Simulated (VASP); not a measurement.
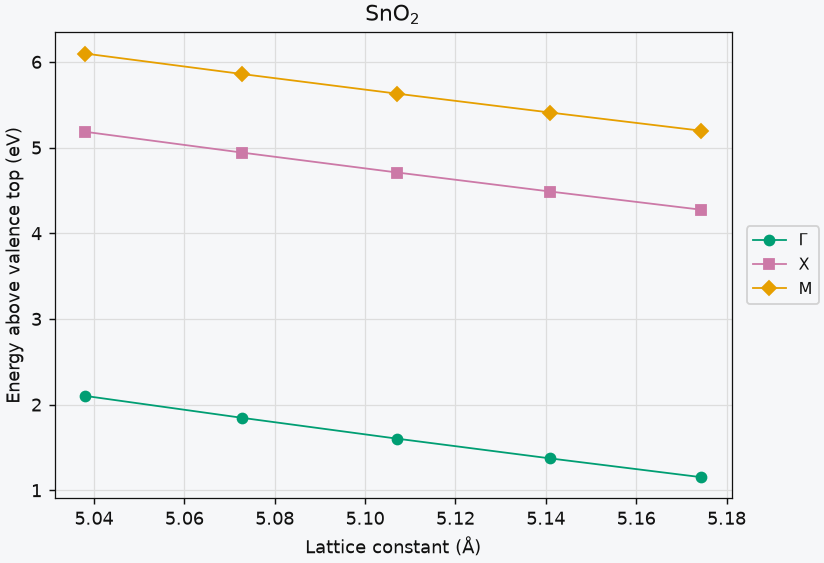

Lowest conduction level at each named k point, counted from the valence-band top at X.

System: SnO₂, space group Pa-3, 12 atoms in the cell. The cell is scaled at fixed shape and fractional positions. Level of theory: r2SCAN, VASP PAW PBE potentials, release 64 (Sn_d, O), no spin polarisation, no spin-orbit coupling, 4×4×4 k mesh, 520 eV cutoff; code VASP 6.6.1.

**How does each level move from a = 5.038 Å to a = 5.174 Å?**

Γ falls by 0.95 eV, X falls by 0.91 eV and M falls by 0.90 eV.

**What are the deformation potentials dE/d ln V?**

Straight lines against ln V have slopes of −11.8 eV at Γ, −11.4 eV at X and −11.2 eV at M.

**Which of these conduction levels is lowest, and does that change?**

The lowest is the one at Γ, over the whole range, so among these points the gap stays indirect.

The values:
| cell | Γ (eV) | X (eV) | M (eV) |
| --- | --- | --- | --- |
| a = 5.038 Å | 2.10 | 5.18 | 6.10 |
| a = 5.073 Å | 1.84 | 4.94 | 5.86 |
| a = 5.107 Å | 1.60 | 4.71 | 5.63 |
| a = 5.141 Å | 1.37 | 4.49 | 5.41 |
| a = 5.174 Å | 1.15 | 4.27 | 5.20 |

The PAW data sets were made with another functional. LDA, GGA and most meta-GGA functionals understate gaps. Most measured crystals of this composition in the Crystallography Open Database have another space group (No. 136). The usual form of SnO2 is rutile.

Timing: 5 timed runs behind this (r2SCAN equation of state; inputs of 12 atoms) took 60 to 65 s of wall time each (median 64 s), on 4 MPI ranks of Intel Xeon 6975P-C (Granite Rapids). Launch command: `mpirun -np 4 vasp_std > vasp.out`. The hosts were shared with other jobs.
